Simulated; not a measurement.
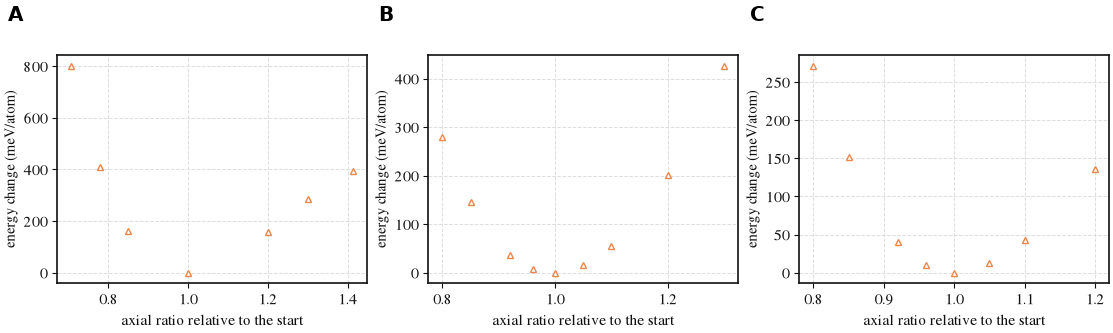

Each panel shows the energy change against relative axial ratio for one of these solids: AlRu, Pm-3m (No. 221), 13.3 Å³/atom, path tetragonal; CaF₂, P4/mmm (No. 123), 14.2 Å³/atom, path tetragonal; P, Imma (No. 74), 15.8 Å³/atom, path axial.

Calculation: deformation of a crystal at fixed volume, lengths along the axis scaled against those across it, fractional coordinates fixed, by plane-wave density functional theory with PAW datasets, free energies less that of the undisturbed cell, pressure positive in compression; scalar-relativistic. Level: r2SCAN, no spin polarisation.

Which panel belongs to which solid?

Answer. A is AlRu (energy change from 0 meV/atom to 802 meV/atom); B is CaF₂ (energy change from 0 meV/atom to 427 meV/atom); C is P (energy change from 0 meV/atom to 272 meV/atom).

For CaF₂, limits of the calculation: reference crystal is not relaxed; the atomic fractions, and in a volume scan the shape, are frozen while scaling, which makes layered, chain and framework solids too stiff.

For P, limits of the calculation: reference crystal is not relaxed; the atomic fractions, and in a volume scan the shape, are frozen while scaling, which makes layered, chain and framework solids too stiff.

Timing: 24 of the runs behind this (r2SCAN single point; inputs of 2 to 3 atoms) took 5.5 s to 2.4 min of wall time each (median 31 s), on one thread of various AMD EPYC, Arm Neoverse and Intel Xeon processors. Launch command: `dft run input.yaml --threads 1 --pin off --max-ram 2560MiB --backend cpu --events-out ev --progress --plain --runs-dir out`. The hosts were shared with other jobs. The program was a development build.
